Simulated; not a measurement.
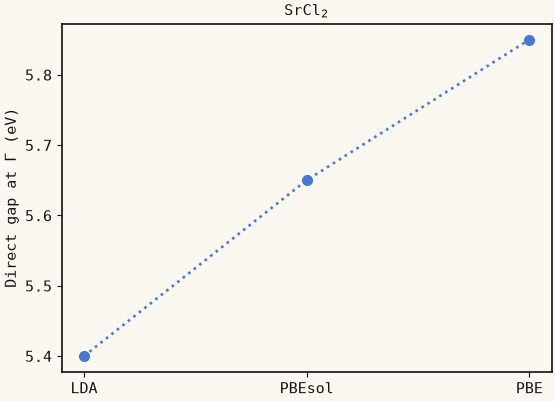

Direct gap at Γ, by several methods on one cell of fluorite-type SrCl$_{2}$, space group Fm-3m (No. 225), 3 atoms in the primitive cell, volume scaled by a factor 0.96; cubic a = 6.882 Å. All runs are without spin-orbit coupling and carry no moments. The smallest gap is indirect or lies off these points.

| method | program | Γ (eV) |
| --- | --- | --- |
| LDA | LAPW | 5.40 |
| PBEsol | LAPW | 5.65 |
| PBE | LAPW | 5.85 |

### Estimate the r2SCAN values. It was run as: r2SCAN, all-electron LAPW, 7×7×7 k mesh, Fermi-Dirac smearing of 0.05 eV.

A meta-GGA of this kind opens the gap over the LDA and GGA values shown, the highest of which is 5.85 eV (PBE) at Γ. r2SCAN gives 6.48 eV at Γ, which is +0.63 eV from PBE at Γ.

### How do the methods rank at Γ?

From low to high: LDA 5.40, PBEsol 5.65, PBE 5.85, r2SCAN 6.48 eV.

Settings. LDA: all-electron LAPW, 7×7×7 k mesh, Fermi-Dirac smearing of 0.05 eV. PBEsol: all-electron LAPW, 7×7×7 k mesh, Fermi-Dirac smearing of 0.05 eV. PBE: all-electron LAPW, 7×7×7 k mesh, Fermi-Dirac smearing of 0.05 eV.

Runs that lie over 0.07 eV from the median of the programs for their method weren't drawn. LDA, GGA and most meta-GGA functionals understate gaps. Over all k points computed the smallest gap is 5.07 eV in LDA, 5.33 eV in PBEsol, 5.54 eV in PBE and 6.07 eV in r2SCAN, and a mesh with an odd division can miss a smaller one.

Wall-clock times with 3 atoms in the input: LDA single point, 2.5 s; PBE single point, 3 s; r2SCAN single point, 3.5 s; PBEsol single point, 4.2 s. They ran on 2 threads of Arm Neoverse V2 or Intel Xeon Platinum 8488C (Sapphire Rapids). Each time covers all that its run computed. The hosts were shared with other jobs. The program was a development build.
